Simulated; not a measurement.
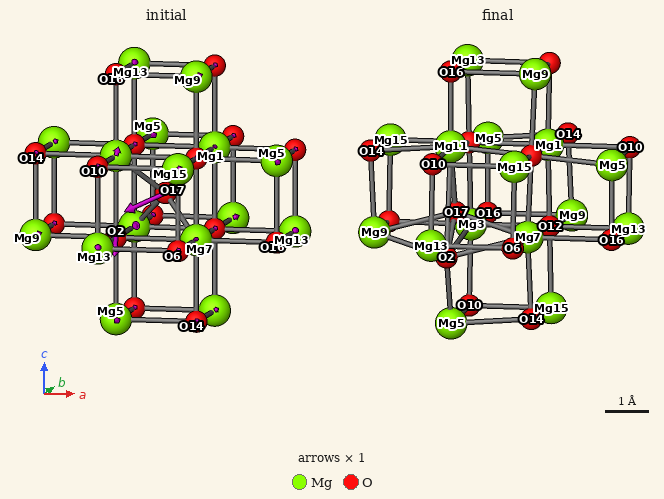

The structure of a defect cell of composition Mg₈O₉ before (left) and after (right) a relaxation, at one scale. The purple arrows give the displacements, at their true length.

Style: ball-and-stick. Shown: the atoms within 4.2 Å of the atom that moves most (axes of the conventional cell (4 times the calculation's cell) (origin shifted)), slightly off an axis. Lengths and directions refer to the drawn axes.

It is an interstitial O in Fm-3m MgO. The run prepares the start of a later molecular dynamics calculation, from a guessed geometry.

Level of theory: DFT PBE-D3(BJ), scalar-relativistic, plane waves, PAW.

Input
```yaml
accuracy: low
crystal:
  lattice:
    - [0.0, 3.907, 3.907]
    - [3.907, 0.0, 3.907]
    - [3.907, 3.907, 0.0]
  atoms:
    - { symbol: Mg, position: [0.0, 0.0, 0.0] }
    - { symbol: O, position: [0.25, 0.25, 0.25] }
    - { symbol: Mg, position: [0.0, 0.0, 0.5] }
    - { symbol: O, position: [0.25, 0.25, 0.75] }
    - { symbol: Mg, position: [0.0, 0.5, 0.0] }
    - { symbol: O, position: [0.25, 0.75, 0.25] }
    - { symbol: Mg, position: [0.0, 0.5, 0.5] }
    - { symbol: O, position: [0.25, 0.75, 0.75] }
    - { symbol: Mg, position: [0.5, 0.0, 0.0] }
    - { symbol: O, position: [0.75, 0.25, 0.25] }
    - { symbol: Mg, position: [0.5, 0.0, 0.5] }
    - { symbol: O, position: [0.75, 0.25, 0.75] }
    - { symbol: Mg, position: [0.5, 0.5, 0.0] }
    - { symbol: O, position: [0.75, 0.75, 0.25] }
    - { symbol: Mg, position: [0.5, 0.5, 0.5] }
    - { symbol: O, position: [0.75, 0.75, 0.75] }
    - { symbol: O, position: [0.1193892, 0.1237268, 0.6261135], spin: 1.0 }
magnetization:
  spin_polarized: true
basis:
  ecutwfc: 420.0
kpoints:
  mp_grid: { grid: [2, 2, 2] }
hamiltonian:
  xc: pbe
  dispersion: d3bj
scf:
  occupations: { method: fermi_dirac, width: 0.05 }
  lower_state_search: "off"
relax:
  f_tol: 0.08
  max_steps: 25
  adjacent_minimum: "off"
output:
  write_density: true
  write_potential: true
  elf: true
  volumetric_format: npy
```

Run as
```bash
dft run input.yaml --threads 1 --pin off --max-ram 3072MiB --backend cpu --events-out ev --progress --plain --runs-dir out
```

Summarise the run.

Answer. The atom that moves furthest is O17 (1.11 Å along [−2 −1 −1]). By element the largest moves are O 1.11 Å, Mg 0.24 Å. The cell stays as it was. Among the contacts that change: Mg9–O17 3.242 → 1.981 Å, Mg1–O17 1.687 → 2.828 Å, O12–O17 1.667 → 2.491 Å, O4–O17 1.718 → 2.494 Å. New near contacts form: Mg9–O17 (3.24 → 1.98 Å), O2–O17 (1.70 → 1.35 Å). Near contacts open: Mg1–O17 (1.69 → 2.83 Å). Bond angles that change, for instance: O6–Mg3–O17 125.9° → 85.2°, Mg7–O2–Mg9 180.0° → 140.2°, O14–Mg11–O17 124.6° → 85.2°. Over 14 accepted moves (16 points after the start) the energy falls by 8.400 eV per cell of the calculation. The largest force component goes from 6 to 0.049 eV/Å. The line search rejected the trial step at point 11 of the run, counted from 0. 1 step only repeated the SCF at the same geometry. The program noted that the starting moments weren't kept.

Limits of the set-up: the program's low-accuracy preset was used; the periodic images lie only 5.5 Å apart, so the values are limited by the cell's size.

Timing: a run of the PBE-D3(BJ) relaxation behind this (17 atoms in its input) needed 3.2 min of wall time on one thread of Arm Neoverse V1. The host was shared, so the time is rough. The program was a development build.
